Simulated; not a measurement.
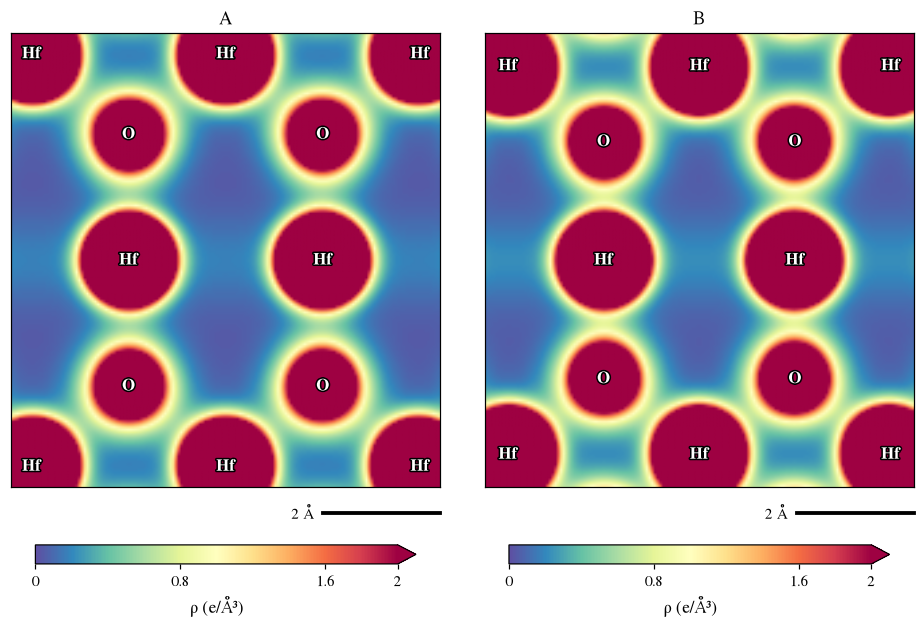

HfO$_{2}$. The valence charge density (pseudo) of two cells that differ in size and shape, on the (110) plane of each (indices in the axes of the calculation cell), at one length scale and on one colour scale: A has 13.7 Å³ an atom and B 12.0.

Space group P4₂/mnm; a cell that goes back to a database of computed crystals (as listed there, or changed since), not necessarily the ambient phase.

All numbers below come from DFT r2SCAN, scalar-relativistic, plane waves, PAW.

In a PAW calculation such maps are meaningful between the atoms, not at the nuclei.

What changes from the larger cell to the smaller?

From the larger cell to the smaller, the shortest Hf–O contact goes from 2.15 to 2.02 Å, and the density at its midpoint from 0.63 to 0.89 e/Å³; the pressure goes from −17 to 10 GPa; the Kohn–Sham gap goes from 4.2 eV to 4.7 eV.

Of two timed runs behind this (r2SCAN single point; inputs of 6 atoms), the shorter took 14 s of wall time and the longer 19 s, on 2 threads of Arm Neoverse V2. The hosts were shared with other jobs. The program was a development build.
